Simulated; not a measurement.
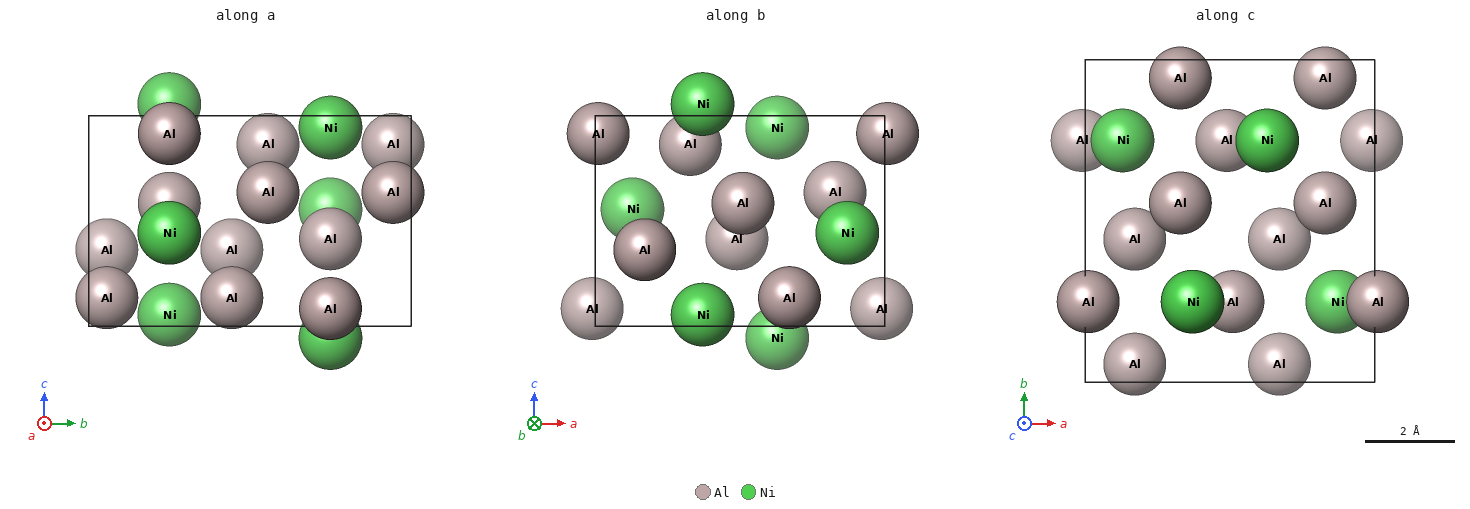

Spheres-only drawing of the structure, looking along the a axis, along the b axis and along the c axis. The box is the conventional unit cell; atoms on or close to its faces, edges and corners are drawn wherever they repeat.

What is the chemical formula?

Al3Ni. The cell holds 12 Al, 4 Ni, counting shared atoms by their share.

Give the crystal system and centring.

Primitive orthorhombic.

Which of the 230 space groups is it?

Pnma (No. 62), with Al on 4c, Al on 8d and Ni on 4c.

The structure comes from a structure listed in the Materials Project. Earlier steps of the study may have refined or changed the cell and positions. An electronic-structure calculation with the program was run on it.

The r2SCAN single point behind this (16 atoms in its input) took 3.9 min (wall time) on one thread of Arm Neoverse V2, with a peak memory of 1.4 GiB. The host was shared with other jobs. The program was a development build.
